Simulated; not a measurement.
**Fe3Co4: single-point calculation (part 1 of 3)**

- system: Fe3Co4 (slab, 7 atoms in the cell)
- method: DFT, PBEsol, plane waves, PAW, Ueff = 1 eV on Co d, spin-polarised

The structure derives from an entry of the Crystallography Open Database. Figures and captions count atoms from 1; the log counts them from 0 in places.

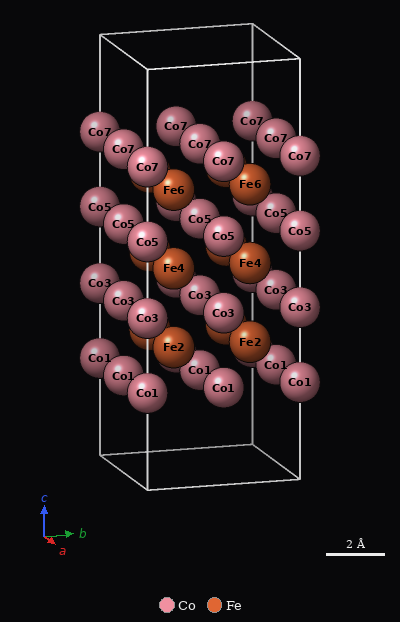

**Figure 1.** The structure as given in the input (spheres-only view of the 2 × 2 repeat of the cell, with the vacuum cut short, seen slightly off an axis; atoms are numbered from 1 in the order of the input). An atom can appear more than once, as a periodic image.

Summary

```csv
quantity,value
outcome,converged
electrons treated,116
free energy,−33713.4518 eV
Fermi energy,5.566 eV
gap on the k-point mesh,none (metallic)
net moment of the cell,15.06 μB
integrated absolute moment,15.90 μB
largest force (length of the vector),0.079 eV/Å
hardware,"2 threads of Intel Xeon (Granite Rapids), 32 GiB of memory available, shared host"
wall time,62 s (CPU time 2 min)
peak memory,1 GiB
```

Notes

Settings chosen away from the usual ones: hamiltonian.hubbard set to {"sites": [{"species": "Co", "l": "d", "u_eff": 1.0}], "double_counting": "fll"}. Warnings of the run: the state was not tested for a lower one.

Input file
```yaml
crystal:
  lattice:
    - [2.800416293, 0.0, 0.0]
    - [0.0, 2.800416293, 0.0]
    - [0.0, 0.0, 23.401248879]
  atoms:
    - { symbol: Co, position: [0.0, 0.0, 0.3258193023], spin: 1.98 }
    - { symbol: Fe, position: [0.5, 0.5, 0.3787895978], spin: 2.99 }
    - { symbol: Co, position: [0.0, 0.0, 0.4410172251], spin: 1.98 }
    - { symbol: Fe, position: [0.5, 0.5, 0.4999999696], spin: 2.99 }
    - { symbol: Co, position: [0.0, 0.0, 0.558982756], spin: 1.98 }
    - { symbol: Fe, position: [0.5, 0.5, 0.621210424], spin: 2.99 }
    - { symbol: Co, position: [0.0, 0.0, 0.6741807253], spin: 1.98 }
basis:
  ecutwfc: 420
kpoints:
  mp_grid: { grid: [12, 12, 1] }
hamiltonian:
  xc: pbesol
  hubbard: { sites: [{ species: Co, l: d, u_eff: 1.0 }], double_counting: fll }
scf:
  occupations: { method: gaussian, width: 0.1 }
output:
  forces: true
  eigenvalues: true
magnetization:
  spin_polarized: true
efield:
  axis: 3
  dipole_correction: true
  ramp_width: 0.04
```

Launched with:
```bash
dft run input.yaml --threads 2 --pin off --max-ram 5120MiB --backend cpu --events-out ev --progress --plain --runs-dir out
```

The program's output
```
Co: projections on atomic orbitals take those of the free atom [Ne] 3s2 3p6 3d7 4s2, of charge +0.00 (hamiltonian.pseudopotentials.projection_atoms); the dataset's partial waves leave at most 1.4e-6 of an orbital's norm unspanned inside its sphere
Fe: projections on atomic orbitals take those of the free atom [Ne] 3s2 3p6 3d6 4s2, of charge +0.00 (hamiltonian.pseudopotentials.projection_atoms); the dataset's partial waves leave at most 1.1e-6 of an orbital's norm unspanned inside its sphere
Engine: dft, x86_64-unknown-linux-gnu
Pseudopotentials: kind: paw
Pseudopotential: Co, paw, valence charge 17, recommended cutoff 420 eV (normal), Co.paw
Pseudopotential: Fe, paw, valence charge 16, recommended cutoff 420 eV (normal), Fe.paw
Functional definition: PBEsol
  exchange = pbesol_x
  correlation = pbesol_c
Crystal: 7 atoms, lattice volume = 183.520 Å³
Basis set: ecut = 420 eV, 3643 PW (Γ), exchange–correlation on 40×40×320 points (8 copies of the dense FFT grid, shifted against one another)
Bands: 80, of which v1, the nominal top of the filled ones, is band 58 counted from 1 (57 counted from 0)
Symmetry: 8 space group operations
k-points: 28 of 144
Non-local potential: Co, projectors of the file, l = 0: 3, l = 1: 2, l = 2: 3, l = 3: 1
Non-local potential: Fe, projectors of the file, l = 0: 3, l = 1: 2, l = 2: 3, l = 3: 1
PAW form: soft (Blöchl's): semilocal exchange-correlation on the pseudo side does not see the compensation charge
PAW frozen core: Co, regenerated for the run's functional, and the local potential with it (the file was generated under x = pbe(κ = 0.804, μ = 0.2195149727645171), c = pbe(β = 0.06672455060314922))
PAW frozen core: Fe, regenerated for the run's functional, and the local potential with it (the file was generated under x = pbe(κ = 0.804, μ = 0.2195149727645171), c = pbe(β = 0.06672455060314922))
PAW one-centre angular grid: Co, 590 points (default); XC on 64 Gauss nodes
PAW one-centre angular grid: Fe, 590 points (default); XC on 64 Gauss nodes
Initial density: superposition of atomic densities (neutral atoms: chi_scale 0, normalization atom)
Starting moments: Σ|m| = 16.89 μB on 7 of 7 sites
Initial wavefunctions: pseudopotential atomic-orbital guess
Functional: x = pbesol(κ = 0.804, μ = 0.12345679012345678), c = pbesol(β = 0.046)
```
